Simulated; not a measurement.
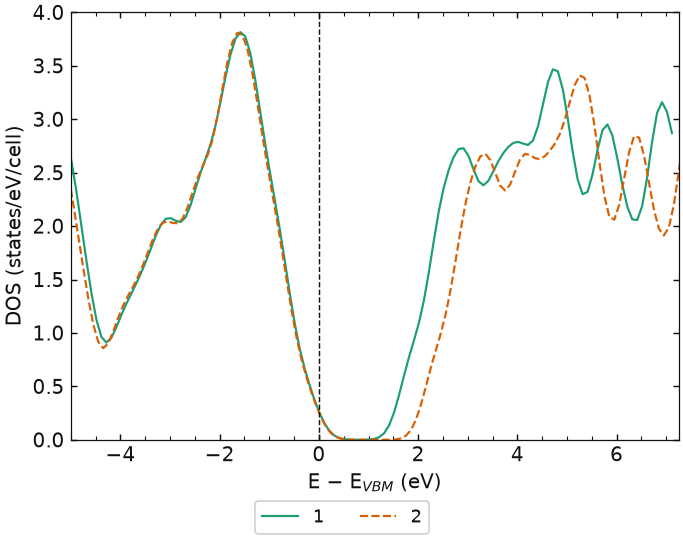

Total densities of states of wurtzite AlAs, space group P6_3mc (No. 186), 4 atoms in the cell (a = 4.002 Å, c = 6.578 Å (hexagonal axes)), by two methods on the same cell. The DOS curves are built from the levels of the k mesh with Gaussians 0.55 eV wide, which also blur the band edges; ripples of that width can come from the mesh. Each is counted from its own valence-band top.

Question: Which curve is which? The methods: PBEsol, r2SCAN.

Answer: 1 is PBEsol; 2 is r2SCAN. PBEsol gives a gap of 1.63 eV and r2SCAN gives a gap of 2.13 eV.

Settings. PBEsol: built-in PAW, no spin polarisation, no spin-orbit coupling, 8×8×4 k mesh, 420 eV cutoff, Fermi-Dirac smearing of 0.05 eV. r2SCAN: built-in PAW, no spin polarisation, no spin-orbit coupling, 8×8×4 k mesh, 500 eV cutoff, Fermi-Dirac smearing of 0.05 eV.

Gaps are the smallest over all k points computed. Spin-orbit coupling is left out, which matters for As. The PAW data sets were made with another functional. LDA, GGA and most meta-GGA functionals understate gaps. The usual form of AlAs is zincblende.

Wall time of the runs with 4 atoms in the input: PBEsol band structure, 11 s; r2SCAN band structure, 21 s. They ran on one thread of Intel Xeon at 2.3 GHz. This isn't a like-for-like benchmark. The hosts were shared, so the times are rough. The program was a development build.
